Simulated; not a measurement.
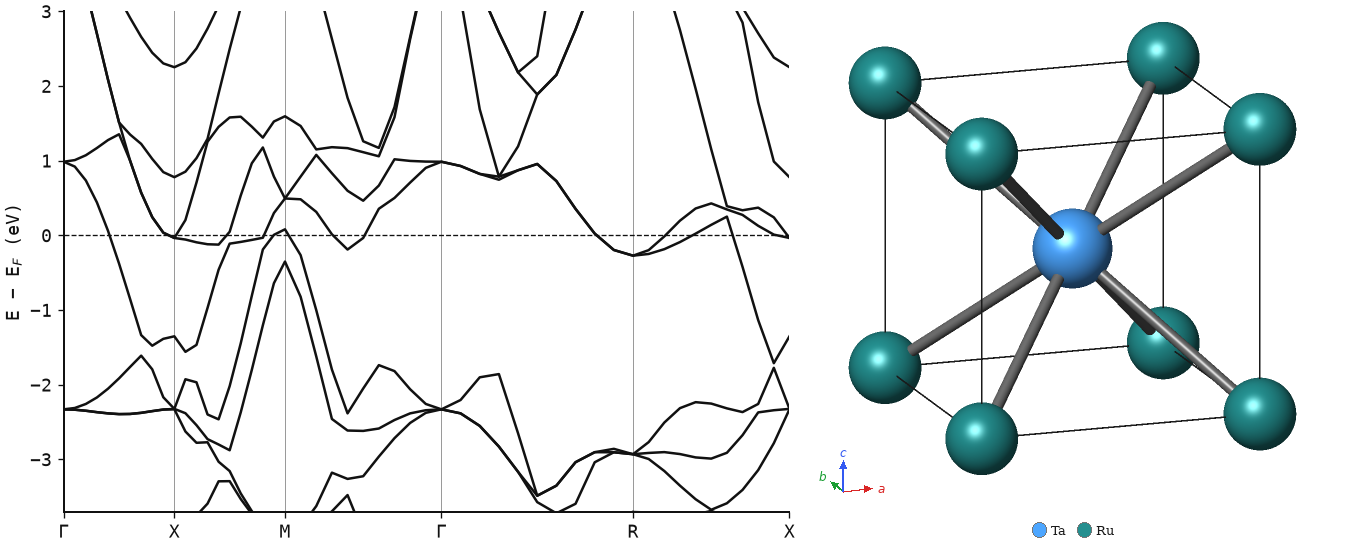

Band structure, beside the structure. Energies are counted from the Fermi level.

Structure: CsCl-type TaRu, space group Pm-3m, 2 atoms in the cell; cubic a = 3.187 Å.

Computed with an electronic-structure code: PBEsol, all-electron LAPW, no spin polarisation, no spin-orbit coupling, 8×8×8 k mesh, Fermi-Dirac smearing of 0.05 eV.

Question: Is there a gap at the Fermi level?

Answer: A metal: bands cross the Fermi level along this path.

Spin-orbit coupling is left out, which matters for Ta. The cell is at −11 GPa in this functional. Bands are joined in order of energy, so crossings between the computed points show as kinks or gaps.

Run time: the PBEsol band structure behind this took 43 s on one thread of Intel Xeon at 2.5 GHz (Skylake/Cascade Lake). Shared host; development build.
